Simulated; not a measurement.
System: InP, space group P6_3mc (No. 186).

Structure:
```xyz
4
Lattice="4.1681 0.0000 0.0000 -2.0841 3.6097 0.0000 0.0000 0.0000 6.8400" Properties=species:S:1:pos:R:3 pbc="T T T"
In    2.0841    1.2032    3.4213
In    0.0000    2.4065    0.0013
P     2.0841    1.2032    5.9837
P     0.0000    2.4065    2.5637
```

Method: deformation of a crystal at fixed volume, lengths along the axis scaled against those across it, fractional coordinates fixed, by plane-wave density functional theory with PAW datasets, free energies less that of the undisturbed cell, pressure positive in compression; scalar-relativistic. Level: PBEsol, no spin polarisation.

wave cutoff 420 eV; k mesh 12×12×6; occupations Gaussian; smearing width 0.02 eV; k shift (0, 0, 0) (mesh steps); start as given; path axial; axis direction (0, 0, 1) (Cartesian unit vector).

Predict the energy change, pressure and gap on the k mesh against relative axial ratio. The relative axial ratio takes the values 0.80, 0.85, 0.92, 0.96, 1.00, 1.05, 1.10, 1.20, 1.30.

The energy change is 451 meV/atom at relative axial ratio 0.80 and 379 meV/atom at 1.30; the lowest computed point is at relative axial ratio 1.00 (0 meV/atom), and no other minimum shows. The pressure goes from 5.788 GPa at relative axial ratio 0.80 to 5.106 GPa at 1.30, not monotonically, with a low of −0.883 GPa at 1.00, and changes sign near 0.92 and 1.10. The gap on the k mesh is closed at 4 of the 9 points and is largest, 0.609 eV, at 0.96.

```csv
axial ratio relative to the start,energy change (meV/atom),pressure (GPa),gap on the k mesh (eV)
0.80,451,5.788,0.000
0.85,226,2.540,0.000
0.92,55,-0.019,0.541
0.96,13,-0.676,0.609
1.00,0,-0.883,0.561
1.05,16,-0.637,0.439
1.10,59,0.043,0.259
1.20,199,2.292,0.000
1.30,379,5.106,0.000
```

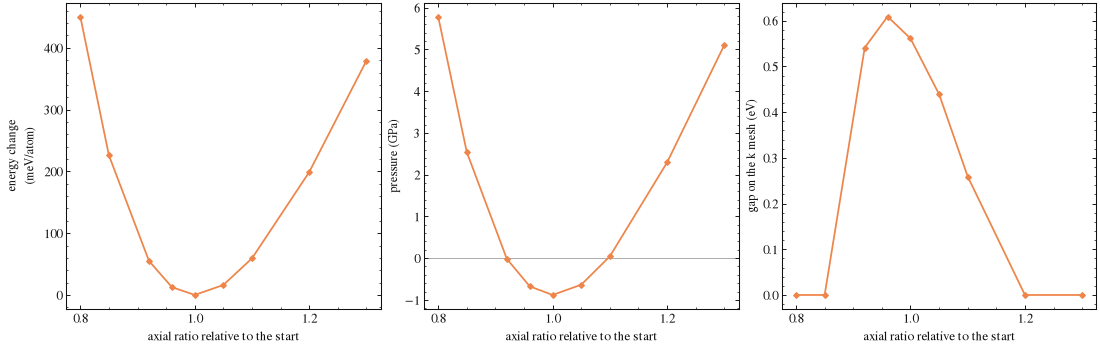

Note: gap closes along the scan on a mesh chosen for the insulator; narrow smearing for a metal; reference crystal is not relaxed; the atomic fractions, and in a volume scan the shape, are frozen while scaling, which makes layered, chain and framework solids too stiff.

Run times: 9 of the runs behind this (PBEsol single point; inputs of 4 atoms) needed 4.9 to 5.5 s of wall time each (median 5.3 s), on one thread of AMD EPYC 9R45 (Zen 5). Launch command: `dft run input.yaml --threads 1 --pin off --max-ram 2560MiB --backend cpu --events-out ev --progress --plain --runs-dir out`. The hosts were shared with other jobs. The program was a development build.
